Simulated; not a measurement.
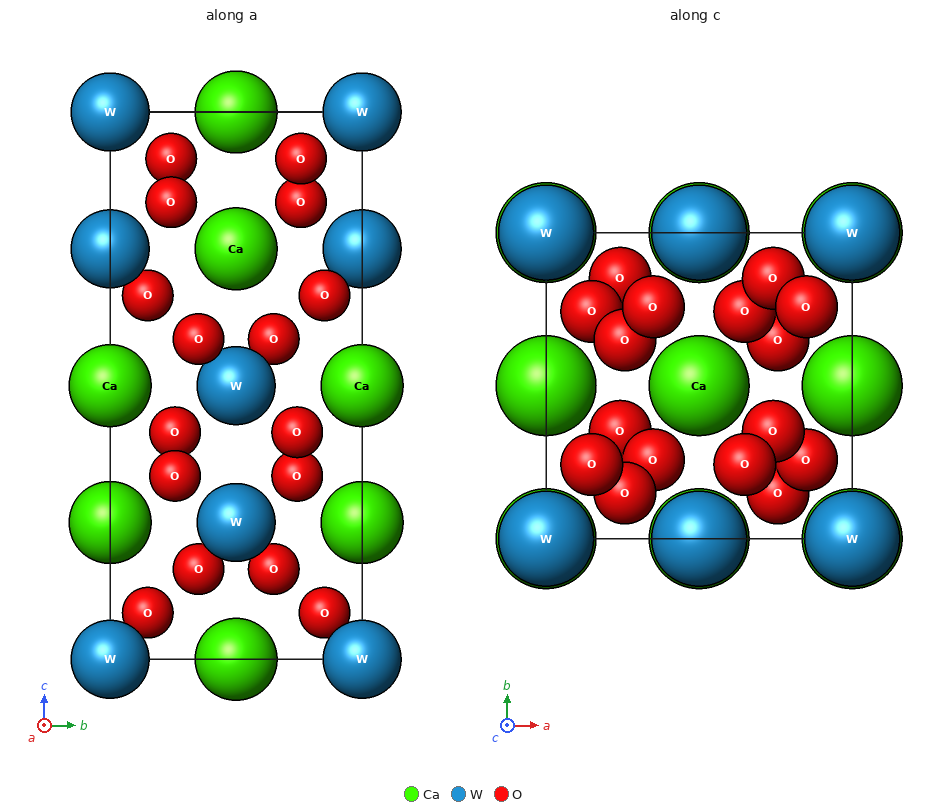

The image is a spheres-only drawing of a crystal, viewed along the a axis and along the c axis. The conventional unit cell is drawn as a box.

CaWO4, space group I4_1/a (No. 88), a = 5.30 Å, b = 5.30 Å, c = 11.52 Å, α = 90.00°, β = 90.00°, γ = 90.00°.

All computed values are from the program, DFT PBE, scalar-relativistic, plane waves, PAW. Settings: a basis cut at 420 eV, k-points about 0.50 Å⁻¹ apart, Gaussian smearing of 0.02 eV, no spin polarisation.

Q: What is the band gap, if any?

A: An insulator at this level, with a gap of 4.31 eV on the k-mesh (the true edges may lie between mesh points, so the gap can be somewhat smaller).

Q: What is the pressure at this volume?

A: The computed pressure is 0.0 GPa, close to zero.

The cell started as a structure listed in the Materials Project. Earlier steps of the study may have refined or changed the cell and positions. The program was used for an electronic-structure calculation on it.

A run of the PBE single point behind this (24 atoms in its input) needed 4.2 s (wall time) on 8 threads of Arm Neoverse N1, with a peak memory of 0.88 GiB. The host was shared, so the time is rough. The program was a development build.
